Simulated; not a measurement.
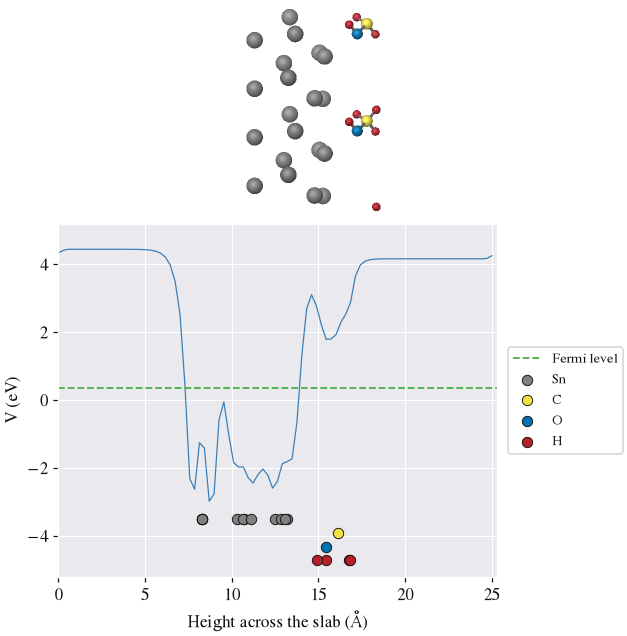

Describe the figure.

Plane-averaged electrostatic potential energy of an electron across the slab; circles at the bottom mark the heights of the atoms. The structure is drawn too. System: a (110) slab cut from Sn (I4/mmm), of composition Sn$_{12}$H$_{4}$CO (not the bulk's), ended by Sn planes, 18 atoms in the cell, the whole at its places in the relaxed adsorbed structure. Level of theory: DFT PBE+D3(BJ), scalar-relativistic, plane waves, PAW, no spin polarisation, 3×3×1 k mesh, 420 eV cutoff, Gaussian smearing of 0.1 eV.

The work function is 3.80 eV at the right face and 4.08 eV at the left. The vacuum levels differ by 0.28 eV, so the slab carries a dipole along its normal. The outermost atoms are 8.5 Å apart, which leaves 16.8 Å of vacuum in a cell 25.3 Å high.

Time and hardware: the PBE+D3(BJ) single point behind this (18 atoms in its input) took 11 s of wall time on 4 threads of Intel Xeon 6975P-C (Granite Rapids), with a peak memory of 2.5 GiB. The host was shared with other jobs. The program was a development build.
